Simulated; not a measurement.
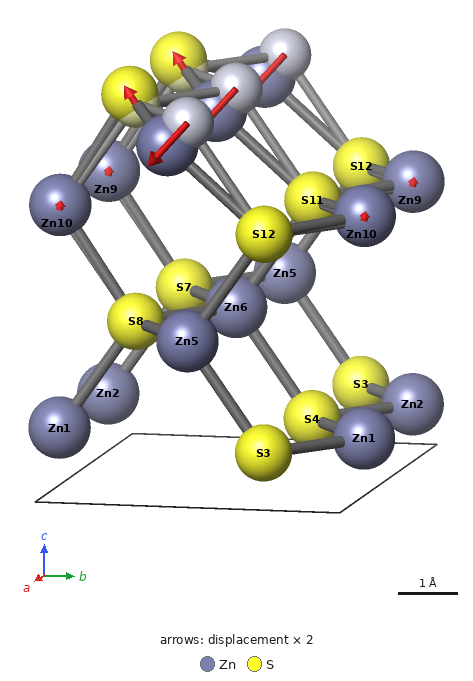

This is a constrained relaxation of a slab of composition ZnS (cut from the F-43m phase). The starting structure is drawn faded, the final one solid; red arrows show the displacements, 2 times their true length.

A ball-and-stick model of the cell of the calculation, outlined in the plane, without the vacuum (origin shifted), seen slightly off an axis.

Case: clean slab, lower planes held. The slab is the (1 1 0) face of ZnS. 8 atoms are held fixed.

These are results of an electronic-structure code, DFT PBE+D3(BJ), scalar-relativistic, plane waves, PAW, not measurements. (plane-wave cutoff 420 eV; k-point mesh 2 × 3 × 1; occupations gaussian; smearing width 0.05 eV; no spin polarisation; dipole correction; atoms relaxed in a fixed cell; force threshold 0.03 eV/Å; at most 70 steps)

Atoms of which element are displaced furthest, and by how much?

Zinc: up to 0.53 Å, against 0.19 Å for sulfur.

Describe the change and its energy.

The energy falls by 0.877 eV per cell of the calculation in 4 geometry steps. Largest force component left free by the constraints: 1.1 eV/Å at the start, 0.014 eV/Å at the end. The largest moves, 0.53 Å, are those of Zn atoms. Largest moves by element: Zn 0.53 Å, S 0.19 Å. The cell doesn't change. Some distances before and after: S–Zn 2.328 → 2.259 Å, S–Zn 2.328 → 2.389 Å, S–Zn 2.328 → 2.345 Å, S–Zn 2.328 → 2.323 Å. Bond angles that change, for instance: Zn–S–Zn 109.5° → 92.8°, Zn–S–Zn 109.5° → 95.9°, S–Zn–S 109.5° → 121.6°. Cost: 22 s on 4 threads of Intel(R) Xeon(R) 6975P-C (Granite Rapids) (shared host), peak memory 1.6 GiB.
